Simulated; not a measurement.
**A series of single points on Ca**

System: Ca (I4/mmm, 1 atom in the cell).
Method: DFT LDA, scalar-relativistic, plane waves, PAW, no spin polarisation.

The 5 runs differ only in the geometry, by a strain of the cell at fixed fractional positions. Against run 3, the strain is εzz = η. The structure derives from an entry of the Crystallography Open Database.

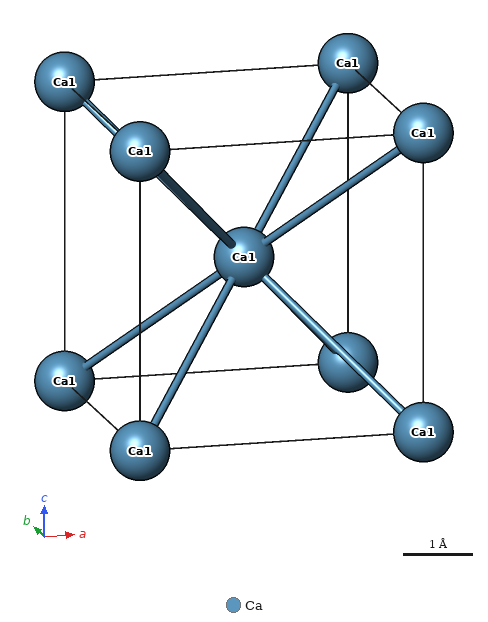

Figure 1. The structure of run 3 (ball-and-stick view of the cell 2 times as large as that of the calculation, set on its symmetry axes, seen slightly off an axis; atoms are numbered from 1 in the order of the input).

**Input of run 3**
```yaml
crystal:
  lattice:
    - [-2.128, 2.128, 2.24]
    - [2.128, -2.128, 2.24]
    - [2.128, 2.128, -2.24]
  atoms:
    - { symbol: Ca, position: [0.0, 0.0, 0.0] }
basis:
  ecutwfc: 420
kpoints:
  mp_grid: { grid: [16, 16, 16] }
hamiltonian:
  xc: lda
scf:
  occupations: { method: gaussian, width: 0.15 }
output:
  forces: true
  stress: true
  eigenvalues: true
```

Lattice vectors (Å) and fractional positions of run 3:
```
  -2.128000    2.128000    2.240000
   2.128000   -2.128000    2.240000
   2.128000    2.128000   -2.240000
Ca  0.000000  0.000000  0.000000
```

Run 2 differs from it as follows:
```diff
-    - [-2.128, 2.128, 2.24]
-    - [2.128, -2.128, 2.24]
-    - [2.128, 2.128, -2.24]
+    - [-2.128, 2.128, 2.184]
+    - [2.128, -2.128, 2.184]
+    - [2.128, 2.128, -2.184]
```

**Results, with one run withheld**

```tsv
run	strain parameter η (%)	free energy per atom, from the lowest run given (meV)	pressure (GPa)
1	−5.0000	0.00	−0.45
2	−2.5000	?	?
3	0.0000	10.50	−1.23
4	2.5000	18.75	−1.56
5	5.0000	28.75	−1.87
```

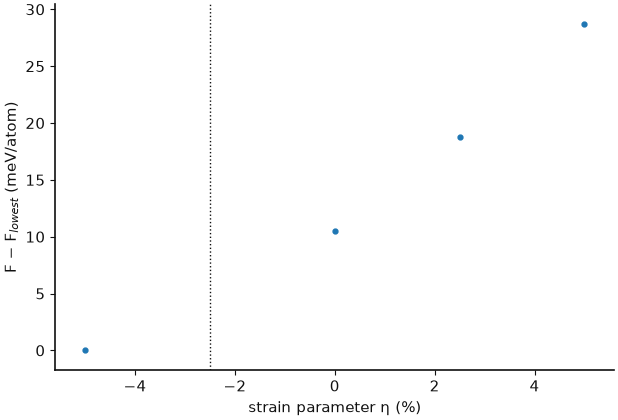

Figure 2. Free energy per atom of the runs given; the dotted line marks run 2.

What should run 2 give?

A quadratic polynomial in the coordinate, fitted to the 4 runs given, misses them by at most 0.05 meV per atom. With x = η − 0.6250, it reads F = 12.4 + 3.0698 x + 0.15364 x² (meV per atom). At run 2 it gives 4.31 meV per atom, and the run itself gives 4.14. The fit has no minimum inside this range.

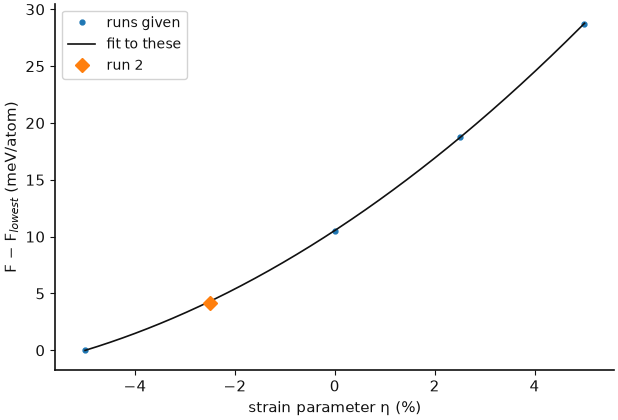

Figure 3. The fit and the withheld run.

**Output, shortened to warnings, some set-up lines, iterations and results (run 2)**
```
Basis set: ecut = 420 eV, 775 PW (Γ)
Symmetry: 16 space group operations
k-points: 349 of 4096
Initial density: superposition of atomic densities (neutral atoms: chi_scale 0, normalization atom), corrected by the library's trained network
[...]
SCF iter   1: F=—  HF=-1772.595203 eV  |F-HF|=—  |Δ(HF+E_count)|=         —  Δρ=3.88e-3  dr2=2.69e-3  ethr=1.77e-3  ⟨swp⟩=5.9  Hψ=25815  notcnv=0
SCF iter   2: F=—  HF=-1772.595077 eV  |F-HF|=—  |Δ(HF+E_count)|=   1.27e-4  Δρ=2.13e-3  dr2=8.19e-4  ethr=2.69e-5  ⟨swp⟩=1.7  Hψ=6672  notcnv=0
SCF iter   3: F=—  HF=-1772.595226 eV  |F-HF|=—  |Δ(HF+E_count)|=   1.49e-4  Δρ=3.14e-4  dr2=4.16e-5  ethr=8.19e-6  ⟨swp⟩=2.1  Hψ=4515  notcnv=0
SCF iter   4: F=—  HF=-1772.595237 eV  |F-HF|=—  |Δ(HF+E_count)|=   1.16e-5  Δρ=6.81e-5  dr2=3.00e-6  ethr=4.16e-7  ⟨swp⟩=1.0  Hψ=3152  notcnv=0
SCF iter   5: F=-1772.595237 eV  HF=-1772.595237 eV  |F-HF|=1.85e-8  |Δ(HF+E_count)|=   6.76e-7  Δρ=9.89e-6  dr2=1.97e-8  ethr=3.00e-8  ⟨swp⟩=2.6  Hψ=4702  notcnv=0
SCF iter   6: F=-1772.595237 eV  HF=-1772.595237 eV  |F-HF|=2.96e-10  |Δ(HF+E_count)|=   1.93e-8  Δρ=1.45e-6  dr2=7.74e-10  ethr=1.97e-10  ⟨swp⟩=1.2  Hψ=9784  notcnv=0
SCF 1 converged in 6 iterations: F = -1772.595237 eV  dr2 = 7.74e-10
SCF converged after 6 iterations
Free energy (F): -1772.595237 eV
Harris-Foulkes:  -1772.595237 eV  (|F-HF|=2.96e-10)
Internal energy: -1772.578702 eV  (E = F + TS)
E sigma→0 (E₀):  -1772.586969 eV
Entropy (-TS):   -0.016535 eV (-16.535 meV/atom)
Fermi energy:    5.250745 eV
--- Per-component energies (eV) ---
  E_band       = -169.949523
  E_kinetic    = 275.615198
  E_local      = -832.004171  (includes V_loc(G=0)·N_el)
  E_nonlocal   = 67.217639
  E_hartree    = 276.688498
  E_xc         = -133.862635
  E_vxc        = -168.225834  (∫ρ·V_xc dr)
  E_paw        = -816.185807  (= ΣΔE_a)
  E_vpaw       = -65.929042  (= ΣTr[D̂ρ^β])
  E_aug_tail   = -0.000005  (compensation charges beyond the density's cutoff)
  E_ewald      = -610.330584
  E_core_change = 0.283166  (= ΣΔE_core)
  E_smearing   = -0.016535  (= −TS)
  E_closure    = -0.000000  (closes the sum)
  Σ components = -1772.595237   (vs F -1772.595237, Δ=0.00e0)
--- Forces (eV/Å), atoms counted from 1 ---
  atom   1  Ca     0.00000000     0.00000000    -0.00000000
  max |Σ_I F_I| component: 1.97e-31 eV/Å
--- Stress (GPa, compression-positive) ---
       -0.874517      -0.000000       0.000000
       -0.000000      -0.874517       0.000000
       -0.000000       0.000000      -0.840853
  P = ⅓ Tr σ = -0.8633 GPa (-8.633 kbar)
```

Run times: 5 timed runs behind this (LDA single point) took 2.1 to 5.5 s of wall time each (median 5.2 s), on one thread (processor not recorded). The program was a development build.
